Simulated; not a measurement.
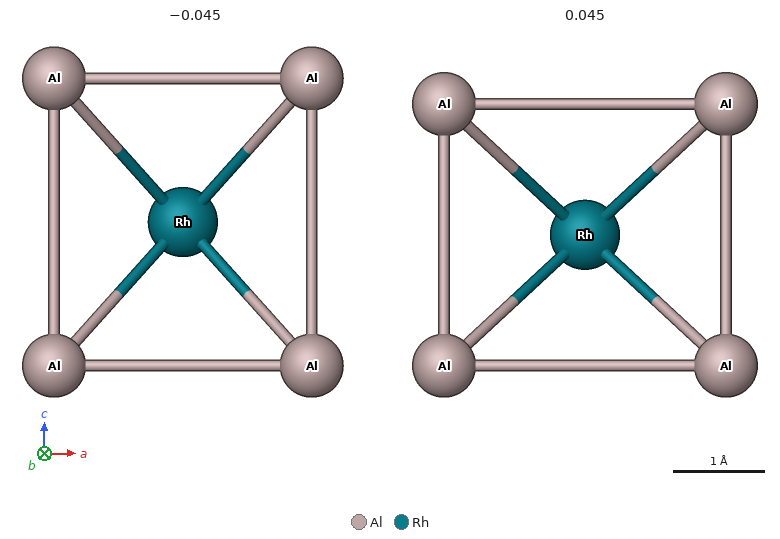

Solid AlRh (set up in Pm-3m), under biaxial strain in the a–b plane (c relaxed, atoms fixed by symmetry), with energies (extrapolated to zero smearing) counted from the relaxed crystal, which is the row at zero. The picture shows the first and the last member. Style: ball-and-stick. Shown: the cell of the calculation, along the b axis.

Computed with an electronic-structure code: DFT PBEsol, scalar-relativistic, plane waves, PAW. Settings: plane-wave cutoff 420 eV; k-point mesh 14 × 14 × 14; occupations gaussian; smearing width 0.1 eV; no spin polarisation; force threshold 0.008 eV/Å.

```csv
strain,energy (meV/atom),a (Å),c (Å)
−0.045,47.24,2.838,3.164
−0.03,?,?,?
−0.015,7.07,2.927,3.019
0.0,0.00,2.972,2.972
0.015,7.21,3.016,2.939
0.03,27.58,3.061,2.909
0.045,59.08,3.105,2.882
```

Q: Fill in the missing row.

A: A parabola through three neighbouring rows (−0.045, −0.015, 0.0) gives, with Lagrange weights, (0.3333)(47.24) + (1.0000)(7.07) + (−0.3333)(0.00) = 22.82 meV/atom. The calculation gives 23.04 meV/atom (a = 2.883 Å, c = 3.099 Å). The estimate is 0.22 meV/atom too low. From the first member to the last: Rh–Rh 3.164 → 2.882 Å, Al–Al 3.164 → 2.882 Å, Al–Al 2.838 → 3.105 Å.

The whole series:

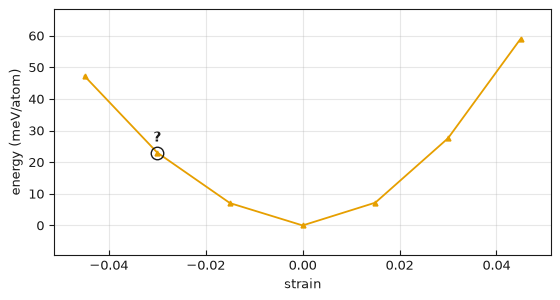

Wall time of the runs with 2 atoms in the input, where recorded: PBEsol single point, 2 s; PBEsol cell relaxation (6 runs), 13 to 19 s each. They ran on one thread (processor not recorded). This isn't a like-for-like benchmark. The program was a development build.
